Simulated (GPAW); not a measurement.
# GdZn (Pm-3m) in GPAW: convergence with bands over the usual count

Aim: find how far bands over the usual count must go before the results for GdZn settle, at PBE. This setting moves, with any that are tied to it; all else stays.

Program: GPAW 26.7.0. These are calculated values, not measurements. Logs are shortened: lines on timing, memory, paths and dates and some standing lists are left out, and cuts for length are marked. The log counts tension as positive stress, the text compression.

## (1) Starting point

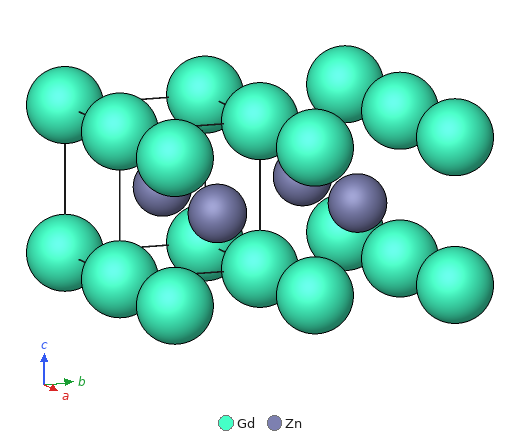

The structure, seen slightly off an axis (gadolinium teal, zinc blue).

## (2) With bands over the usual count 0.72

The input, run.py:

```python
from ase import Atoms
from ase.dft.bandgap import bandgap
from ase.io import write
from ase.units import GPa
from gpaw import GPAW, PW

atoms = Atoms(['Gd', 'Zn'],
              cell=[[3.618, 0.0, 0.0],
                    [0.0, 3.618, 0.0],
                    [0.0, 0.0, 3.618]],
              scaled_positions=[[0.0, 0.0, 0.0],
                                [0.5, 0.5, 0.5]],
              pbc=True)
atoms.set_initial_magnetic_moments([7.0, 0.0])

calc = GPAW(mode=PW(800),
            xc='PBE',
            kpts={'size': (6, 6, 6), 'gamma': True},
            occupations={'name': 'fermi-dirac', 'width': 0.05},
            nbands=21,
            convergence={'density': 1e-05, 'energy': 1e-05},
            maxiter=100,
            txt='gpaw.txt')
atoms.calc = calc
energy = atoms.get_potential_energy()
forces = atoms.get_forces()
stress = atoms.get_stress()
calc.write('gs.gpw')
write('result.traj', atoms)
print(f'Energy: {energy:.6f} eV')
print('Forces (eV/A):')
print(forces.round(4))
print('Stress (GPa):', (stress / GPa).round(3))
print('Moments:', calc.get_magnetic_moments().round(3))
print('Fermi level:', round(calc.get_fermi_level(), 4), 'eV')
print(f'Gap: {bandgap(calc)[0]:.4f} eV, direct: {bandgap(calc, direct=True)[0]:.4f} eV')
```

Potentials or basis: GPAW PAW data sets (gpaw-data 1.2.1), pw.

The run is started by

```console
> OMP_NUM_THREADS=1 python run.py
```

gpaw.txt:

```text
__  _  _
 | _ |_)|_||  |
 |__||  | ||/\| - 26.7.0

Input parameters:
  mode=PW(ecut=800.0),
  convergence={'density': 1e-05, 'energy': 1e-05},
  kpts=MonkhorstPack(size=(6, 6, 6), gamma=True),
  maxiter=100,
  nbands=21,
  occupations=Occupations(name='fermi-dirac', width=0.05),
  xc=XC(name='PBE')

Diagonalizing LCAO Hamiltonian
Converting LCAO to pw mode
   .--------.
  /|        |
 * |        |
 | |  Zn    |
 | .--------.
 |/        /
 Gd-------*

Atoms  # Å, Bohr magnetons
|   | symbol |        x |        y |        z |    initial magnetic moments |
|---|--------|----------|----------|----------|-----------------------------|
| 0 |     Gd | 0.000000 | 0.000000 | 0.000000 | ( 0.0000,  0.0000,  7.0000) |
| 1 |     Zn | 1.809000 | 1.809000 | 1.809000 | ( 0.0000,  0.0000,  0.0000) |

Unit cell  # Å
| periodic |        x |        y |        z |  lengths |    angles |
|----------|----------|----------|----------|----------|-----------|
|      yes | 3.618000 | 0.000000 | 0.000000 | 3.618000 | 90.000000 |
|      yes | 0.000000 | 3.618000 | 0.000000 | 3.618000 | 90.000000 |
|      yes | 0.000000 | 0.000000 | 3.618000 | 3.618000 | 90.000000 |

Number of symmetries: 48
Symmetry operations  # r_c * U_cc + t_c -> r_c
|    | kind |            matrix            |
|----|------|------------------------------|
|  0 |  E   |  1, 0, 0,  0, 1, 0,  0, 0, 1 |
|  1 |  σ   |  1, 0, 0,  0, 1, 0,  0, 0,-1 |
|  2 |  σ   |  1, 0, 0,  0, 0, 1,  0, 1, 0 |
|  3 |  C4  |  1, 0, 0,  0, 0, 1,  0,-1, 0 |
|  4 |  C4  |  1, 0, 0,  0, 0,-1,  0, 1, 0 |
|  5 |  σ   |  1, 0, 0,  0, 0,-1,  0,-1, 0 |
|  6 |  σ   |  1, 0, 0,  0,-1, 0,  0, 0, 1 |
|  7 |  C2  |  1, 0, 0,  0,-1, 0,  0, 0,-1 |
|  8 |  σ   |  0, 1, 0,  1, 0, 0,  0, 0, 1 |
|  9 |  C2  |  0, 1, 0,  1, 0, 0,  0, 0,-1 |
| 10 |  C3  |  0, 1, 0,  0, 0, 1,  1, 0, 0 |
| 11 |  S6  |  0, 1, 0,  0, 0, 1, -1, 0, 0 |
| 12 |  S6  |  0, 1, 0,  0, 0,-1,  1, 0, 0 |
| 13 |  C3  |  0, 1, 0,  0, 0,-1, -1, 0, 0 |
| 14 |  C4  |  0, 1, 0, -1, 0, 0,  0, 0, 1 |
| 15 |  S4  |  0, 1, 0, -1, 0, 0,  0, 0,-1 |
| 16 |  C3  |  0, 0, 1,  1, 0, 0,  0, 1, 0 |
| 17 |  S6  |  0, 0, 1,  1, 0, 0,  0,-1, 0 |
| 18 |  σ   |  0, 0, 1,  0, 1, 0,  1, 0, 0 |
| 19 |  C4  |  0, 0, 1,  0, 1, 0, -1, 0, 0 |
| 20 |  C2  |  0, 0, 1,  0,-1, 0,  1, 0, 0 |
| 21 |  S4  |  0, 0, 1,  0,-1, 0, -1, 0, 0 |
| 22 |  S6  |  0, 0, 1, -1, 0, 0,  0, 1, 0 |
| 23 |  C3  |  0, 0, 1, -1, 0, 0,  0,-1, 0 |
| 24 |  S6  |  0, 0,-1,  1, 0, 0,  0, 1, 0 |
| 25 |  C3  |  0, 0,-1,  1, 0, 0,  0,-1, 0 |
| 26 |  C4  |  0, 0,-1,  0, 1, 0,  1, 0, 0 |
| 27 |  σ   |  0, 0,-1,  0, 1, 0, -1, 0, 0 |
| 28 |  S4  |  0, 0,-1,  0,-1, 0,  1, 0, 0 |
| 29 |  C2  |  0, 0,-1,  0,-1, 0, -1, 0, 0 |
| 30 |  C3  |  0, 0,-1, -1, 0, 0,  0, 1, 0 |
| 31 |  S6  |  0, 0,-1, -1, 0, 0,  0,-1, 0 |
| 32 |  C4  |  0,-1, 0,  1, 0, 0,  0, 0, 1 |
| 33 |  S4  |  0,-1, 0,  1, 0, 0,  0, 0,-1 |
| 34 |  S6  |  0,-1, 0,  0, 0, 1,  1, 0, 0 |
| 35 |  C3  |  0,-1, 0,  0, 0, 1, -1, 0, 0 |
| 36 |  C3  |  0,-1, 0,  0, 0,-1,  1, 0, 0 |
| 37 |  S6  |  0,-1, 0,  0, 0,-1, -1, 0, 0 |
| 38 |  σ   |  0,-1, 0, -1, 0, 0,  0, 0, 1 |
| 39 |  C2  |  0,-1, 0, -1, 0, 0,  0, 0,-1 |
| 40 |  σ   | -1, 0, 0,  0, 1, 0,  0, 0, 1 |
| 41 |  C2  | -1, 0, 0,  0, 1, 0,  0, 0,-1 |
| 42 |  C2  | -1, 0, 0,  0, 0, 1,  0, 1, 0 |
| 43 |  S4  | -1, 0, 0,  0, 0, 1,  0,-1, 0 |
| 44 |  S4  | -1, 0, 0,  0, 0,-1,  0, 1, 0 |
| 45 |  C2  | -1, 0, 0,  0, 0,-1,  0,-1, 0 |
| 46 |  C2  | -1, 0, 0,  0,-1, 0,  0, 0, 1 |
| 47 |  i   | -1, 0, 0,  0,-1, 0,  0, 0,-1 |

BZ-sampling:
  Number of BZ points: 216
  Number of IBZ points: 20

  Monkhorst-Pack size: [6, 6, 6]
  Monkhorst-Pack shift: [0.08333333333333333, 0.08333333333333333, 0.08333333333333333]

K-points  # in reciprocal-cell coordinates
|     |                                coordinates |     weight |
|-----|--------------------------------------------|------------|
|   0 | (  0.00000000,   0.00000000,   0.00000000) | 0.00462963 |
|   1 | (  0.16666667,   0.00000000,   0.00000000) | 0.02777778 |
|   2 | (  0.16666667,   0.16666667,   0.00000000) | 0.05555556 |
|   3 | (  0.16666667,   0.16666667,   0.16666667) | 0.03703704 |
|   4 | (  0.33333333,   0.00000000,   0.00000000) | 0.02777778 |
|   5 | (  0.33333333,   0.16666667,   0.00000000) | 0.11111111 |
|   6 | (  0.33333333,   0.16666667,   0.16666667) | 0.11111111 |
|   7 | (  0.33333333,   0.33333333,   0.00000000) | 0.05555556 |
|   8 | (  0.33333333,   0.33333333,   0.16666667) | 0.11111111 |
|   9 | (  0.33333333,   0.33333333,   0.33333333) | 0.03703704 |
| ... |                                            |            |
|  19 | (  0.50000000,   0.50000000,   0.50000000) | 0.00462963 |

Plane wave coefficients: 2469
Cutoff: 800.0 eV

Spin-components: 2 (collinear spins)
Bands:           21
Projectors:      14
Spin-degeneracy: 1
Datatype:        complex128

Parallelization:
  kpt:    1
  domain: 1
  band:   1

Density:
  Valence electrons: 30.0
  Components: 2
  Grid points: [24 24 24]
  Charge: 0.0  # |e|

Potential:
  Grid points: [24 24 24]

species:
  Gd:
    name:    Gadolinium
    Z:       64.0
    valence: 18
    core:    46
    charge:  0.0  # [|e|]
    compensation charges:
      type: gauss
      rc: 0.35  # [Å]
      lmax: 2
    cutoffs:
      filter: 1.17  # [Å]
      core: 1.83  # [Å]
    projectors
    | kind |    occ | energy [eV] | rcut [Å] |
    |------|--------|-------------|----------|
    |   5s |  2.000 |     -49.740 |    1.164 |
    |   6s |  2.000 |      -4.126 |    1.164 |
    |   5p |  6.000 |     -27.264 |    1.164 |
    |   6p |  0.000 |      -1.333 |    1.164 |
    |   5d |  1.000 |      -2.532 |    1.164 |
    |   4f |  7.000 |      -8.689 |    1.164 |
    |    d |        |      24.679 |    1.164 |
    |    f |        |      18.522 |    1.164 |

    Using partial waves for Gd as LCAO basis

  Zn:
    name:    Zinc
    Z:       30.0
    valence: 12
    core:    18
    charge:  0.0  # [|e|]
    compensation charges:
      type: gauss
      rc: 0.37  # [Å]
      lmax: 2
    cutoffs:
      filter: 2.14  # [Å]
      core: 2.28  # [Å]
    projectors
    | kind |    occ | energy [eV] | rcut [Å] |
    |------|--------|-------------|----------|
    |   4s |  2.000 |      -5.977 |    1.286 |
    |   4p |  0.000 |      -1.117 |    1.270 |
    |   3d | 10.000 |     -10.142 |    1.180 |
    |    s |        |      21.234 |    1.286 |
    |    p |        |      26.095 |    1.270 |
    |    d |        |      17.070 |    1.180 |

    Using partial waves for Zn as LCAO basis

Reference energy: -355562.900578  # eV

eigensolver:
  PPCG
  Converge bands: occupied
  niter=2

density mixing:
  MSR1-Mixer
  Pratt-step length: 0.05
  Maximum mixing coefficient: 0.75
  Old densities: 10
  SVD Regularization: 0.005
  Good broyden scale: 1.0
  Trust region scale: 1.0
  Backstep threshold: 4.0
  History deletion threshold: 6.0
  Fourier metric: weight=20.0, sigma=0.015

occupation numbers:
  Fermi-Dirac:
    width: 0.0500  # eV

poisson solver:
  ecut: 6400.0  # eV

xc functional:
  name: PBE with 2 nearest neighbor stencil

convergence criteria:
- Maximum integral of absolute [dens]ity change: 1e-05 electrons / valence electron
- Maximum [total energy] change in last 3 cyles: 1e-05 eV / valence electron
- Maximum integral of absolute [eigenst]ate change: 4e-08 eV^2 / valence electron
maximum number of iterations: 100

SCF iterations
|iter     | |      energy | eigst |  dens |  magmom |
|---------|-|-------------|-------|-------|---------|
|iter:   1| |  -26.802269 | +0.80 |       |  +6.9991|
|iter:   2| |  -16.609852 | +0.54 | -0.37 |  +6.8190|
|iter:   3| |  -16.279648 | -0.60 | -1.10 |  +6.8591|
|iter:   4| |  -15.562190 | -0.69 | -1.16 |  +7.0369|
|iter:   5| |  -16.157188 | -1.20 | -1.49 |  +7.1705|
|iter:   6| |  -15.584191 | -1.56 | -0.95 |  +7.0815|
|iter:   7| |  -15.592586 | -1.48 | -1.56 |  +7.0911|
|iter:   8| |  -15.696960 | -2.05 | -1.65 |  +7.0874|
|iter:   9| |  -15.712027 | -3.35 | -1.58 |  +7.0957|
|iter:  10| |  -15.623848 | -2.11 | -1.57 |  +7.1646|
|iter:  11| |  -15.616687 | -2.95 | -1.76 |  +7.2213|
|iter:  12| |  -15.615318 | -2.63 | -1.88 |  +7.3337|
|iter:  13| |  -15.635784 | -2.47 | -2.20 |  +7.3441|
|iter:  14| |  -15.621049 | -2.24 | -1.94 |  +7.4455|
|iter:  15| |  -15.621911 | -2.83 | -2.45 |  +7.4533|
|iter:  16| |  -15.619030 | -2.69 | -2.35 |  +7.4946|
|iter:  17| |  -15.619105 | -4.52 | -3.13 |  +7.5013|
|iter:  18| |  -15.619082c| -5.88 | -3.54 |  +7.5053|
|iter:  19| |  -15.619089c| -6.87 | -4.04 |  +7.5049|
|iter:  20| |  -15.619089c| -7.84c| -4.56 |  +7.5054|
|iter:  21| |  -15.619089c| -8.15c| -5.02c|  +7.5055|

Converged in 21 steps
Energy contributions relative to reference atoms: (reference = -355562.900578)

Energy contributions:
  Kinetic:          31.503299
  Coulomb:         -26.106422
  Zero:             -0.582526
  External:          0.000000
  Xc:              -20.425507
  Entropy:          -0.015867
  Spinorbit:         0.000000
  ----------------------------
  Free energy:     -15.627023
  Extrapolated:    -15.619089

dipole moment: (-20.199848, -20.199848, -20.199848)  # |e|*Ang

Total magnetic moment: (0.000000, 0.000000, 7.505480)

Local magnetic moments
|        x |        y |        z |
|----------|----------|----------|
| 0.000000 | 0.000000 | 6.968386 |  # Gd   0
| 0.000000 | 0.000000 | 0.005585 |  # Zn   1

Fermi level: 8.041
Eigenvalues  # (at kpt = [0.000, 0.000, 0.000])
| band index |      eig [eV] | occ [0-1] |      eig [eV] | occ [0-1] |
|------------|---------------|-----------|---------------|-----------|
|          0 |       -37.197 |     1.000 |       -34.002 |     1.000 |
|        ... |               |           |               |           |
|          7 |         1.185 |     1.000 |         1.189 |     1.000 |
|          8 |         1.185 |     1.000 |         1.189 |     1.000 |
|          9 |         1.185 |     1.000 |         1.382 |     1.000 |
|         10 |         3.493 |     1.000 |         8.648 |     0.000 |
|         11 |         3.493 |     1.000 |         8.648 |     0.000 |
|         12 |         3.493 |     1.000 |         8.648 |     0.000 |
|         13 |         3.497 |     1.000 |         8.650 |     0.000 |
|         14 |         3.497 |     1.000 |         8.650 |     0.000 |
|         15 |         3.497 |     1.000 |         8.680 |     0.000 |
|         16 |         3.531 |     1.000 |         8.680 |     0.000 |
|         17 |         7.535 |     1.000 |         8.680 |     0.000 |
|         18 |         7.535 |     1.000 |         8.745 |     0.000 |
|         19 |        12.827 |     0.000 |        13.291 |     0.000 |
|         20 |        12.827 |     0.000 |        13.291 |     0.000 |

No gap
No difference between direct/indirect transitions

Forces  # eV/Ang
|        x |       y |        z |
|----------|---------|----------|
| -0.00000 | 0.00000 | -0.00000 |  # Gd   0
| -0.00000 | 0.00000 |  0.00000 |  # Zn   1

Stress tensor  # eV/Ang^3
|         x |         y |        z |
|-----------|-----------|----------|
|  0.003967 | -0.000000 | 0.000000 |
| -0.000000 |  0.003967 | 0.000000 |
|  0.000000 |  0.000000 | 0.003967 |

# Writing to gs.gpw (mode='')
```

Run time: 59 s. Hardware: 1 thread of Arm Neoverse V2, shared host; peak memory 0.22 GiB.

What came out:

| Property | Result |
| --- | --- |
| Free energy | -15.6270 eV |
| Pressure | -0.6 GPa |
| Band gap on the k mesh | none (metal or under the smearing width) |
| Net moment | 7.51 μB per cell |
| Site moments | Gd +6.97; Zn +0.01 μB |

## (3) With bands over the usual count 0.8

Changes to run.py since step 2:

```diff
@@ -19,3 +19,3 @@
             occupations={'name': 'fermi-dirac', 'width': 0.05},
-            nbands=21,
+            nbands=23,
             convergence={'density': 1e-05, 'energy': 1e-05},
```

Potentials or basis: GPAW PAW data sets (gpaw-data 1.2.1), pw.

The run is started by

```console
> OMP_NUM_THREADS=1 python run.py
```

Run time: 68 s. Hardware: 1 thread of Arm Neoverse V2, shared host; peak memory 0.22 GiB.

The run converged. Its results:

| Quantity | Value |
| --- | --- |
| Free energy | -15.6270 eV |
| Pressure | -0.6 GPa |
| Band gap on the k mesh | none (metal or under the smearing width) |
| Net moment | 7.51 μB per cell |
| Site moments | Gd +6.97; Zn +0.01 μB |

## (4) With bands over the usual count 0.9

Changes to run.py since step 3:

```diff
@@ -19,3 +19,3 @@
             occupations={'name': 'fermi-dirac', 'width': 0.05},
-            nbands=23,
+            nbands=26,
             convergence={'density': 1e-05, 'energy': 1e-05},
```

The run is started by

```console
> OMP_NUM_THREADS=1 python run.py
```

Wall time 76 s (1 thread of Arm Neoverse V2, shared host); peak memory 0.23 GiB.

Results (log left out):

```yaml
Free_energy: -15.6270 eV
Pressure: -0.6 GPa
Band_gap_on_the_k_mesh: none (metal or under the smearing width)
Net_moment: 7.51 μB per cell
Site_moments: Gd +6.97; Zn +0.01 μB
```

## (5) With bands over the usual count 1

Changes to run.py since step 4:

```diff
@@ -19,3 +19,3 @@
             occupations={'name': 'fermi-dirac', 'width': 0.05},
-            nbands=26,
+            nbands=29,
             convergence={'density': 1e-05, 'energy': 1e-05},
```

The run is started by

```console
> OMP_NUM_THREADS=1 python run.py
```

Run time: 87 s. Hardware: 1 thread of Arm Neoverse V2, shared host; peak memory 0.23 GiB.

Results (log left out):

```yaml
Free_energy: -15.6270 eV
Pressure: -0.6 GPa
Band_gap_on_the_k_mesh: none (metal or under the smearing width)
Net_moment: 7.51 μB per cell
Site_moments: Gd +6.97; Zn +0.01 μB
```

## (6) With bands over the usual count 1.3

Changes to run.py since step 5:

```diff
@@ -19,3 +19,3 @@
             occupations={'name': 'fermi-dirac', 'width': 0.05},
-            nbands=29,
+            nbands=38,
             convergence={'density': 1e-05, 'energy': 1e-05},
```

Potentials or basis: GPAW PAW data sets (gpaw-data 1.2.1), pw.

The run is started by

```console
> OMP_NUM_THREADS=1 python run.py
```

Wall time 1.9 min (1 thread of Arm Neoverse V2, shared host); peak memory 0.25 GiB.

Results (log left out):

| Property | Result |
| --- | --- |
| Free energy | -15.6270 eV |
| Pressure | -0.6 GPa |
| Band gap on the k mesh | none (metal or under the smearing width) |
| Net moment | 7.51 μB per cell |
| Site moments | Gd +6.97; Zn +0.01 μB |

## (7) With bands over the usual count 1.7

Changes to run.py since step 6:

```diff
@@ -19,3 +19,3 @@
             occupations={'name': 'fermi-dirac', 'width': 0.05},
-            nbands=38,
+            nbands=49,
             convergence={'density': 1e-05, 'energy': 1e-05},
```

The run is started by

```console
> OMP_NUM_THREADS=1 python run.py
```

It took 2.4 min on 1 thread of Arm Neoverse V2, shared host; peak memory 0.27 GiB.

It converged, with:

| Quantity | Value |
| --- | --- |
| Free energy | -15.6270 eV |
| Pressure | -0.6 GPa |
| Band gap on the k mesh | none (metal or under the smearing width) |
| Net moment | 7.51 μB per cell |
| Site moments | Gd +6.97; Zn +0.01 μB |

## (8) With bands over the usual count 2.5

Changes to run.py since step 7:

```diff
@@ -19,3 +19,3 @@
             occupations={'name': 'fermi-dirac', 'width': 0.05},
-            nbands=49,
+            nbands=72,
             convergence={'density': 1e-05, 'energy': 1e-05},
```

The run is started by

```console
> OMP_NUM_THREADS=1 python run.py
```

Run time: 3.7 min. Hardware: 1 thread of Arm Neoverse V2, shared host; peak memory 0.3 GiB.

It converged, with:

- Free energy: -15.6270 eV
- Pressure: -0.6 GPa
- Band gap on the k mesh: none (metal or under the smearing width)
- Net moment: 7.51 μB per cell
- Site moments: Gd +6.97; Zn +0.01 μB

## (9) Result

```csv
bands over the usual count,"energy less the tightest run, at zero smearing (meV/atom)",SCF cycles,CPU time (s),peak memory (GiB)
0.72,0.00,21,59,0.22
0.8,0.00,22,68,0.22
0.9,0.00,22,76,0.23
1,0.00,22,87,0.23
1.3,0.00,22,110,0.25
1.7,0.00,22,140,0.27
2.5,0.00,23,220,0.3
```

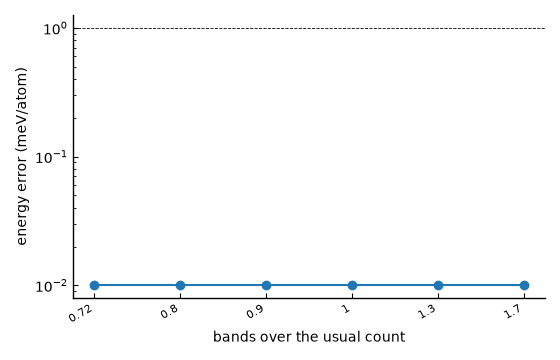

Size of the energy error against the tightest run, which is left out; errors under 0.01 meV/atom are drawn at 0.01, and the dashed line marks 1 meV/atom.

Against the tightest run, the energy stays within 1 meV/atom from 0.72 on. The tightest run that finished is the yardstick and may itself not be fully converged.

Caveats: one-centre terms of the f shell are cut off; spin-orbit coupling is left out, which moves the levels of the heavy elements; without U or exact exchange the place of the open f shell is unreliable, which can spoil levels, moments and volumes.
